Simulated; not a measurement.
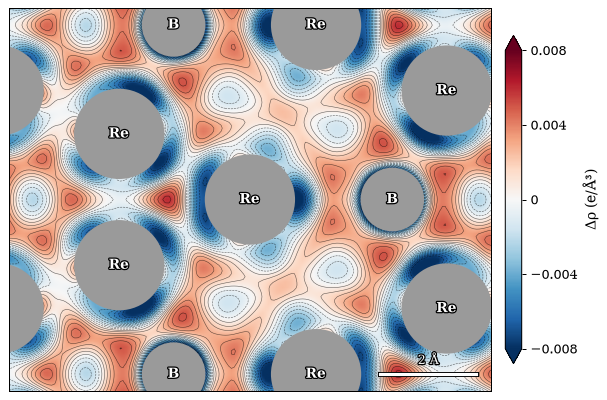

Re$_{3}$B: difference of two self-consistent densities at the same geometry, ρ(r2SCAN) − ρ(PBE), on the (100) plane of the conventional cell. Grey discs cover the cores, where the PAW densities can't be compared. Cores are masked to 0.9 Å (Re) and 0.7 Å (B).

Space group Cmcm; not relaxed (largest force 0.4 eV/Å). Spin-orbit coupling, left out here, splits and shifts the levels of such heavy elements, by tenths of an eV up to several eV.

Both runs: unnamed code, scalar-relativistic, plane waves and PAW, same cutoff, k-points and PAW files (made with PBE).

> What differs between the two levels of theory?

Against PBE, and outside the masked cores, the largest gain, 0.006 e/Å³, lies 1.4 Å from a boron nucleus and 1.6 Å from a rhenium one, and the largest loss lies at the edge of the masked core of Re.
- Bader charges are Re +0.18 and B −0.54 e with PBE and Re +0.20 and B −0.59 e with r2SCAN. Among metals such charges hang on how the charge between the atoms is shared out.
- At this volume the pressure is 9 GPa with PBE and 3 GPa with r2SCAN.

Run times: 110 s (r2SCAN) and 86 s (base cell), on 2 threads of Arm Neoverse V1, with other jobs on the host.
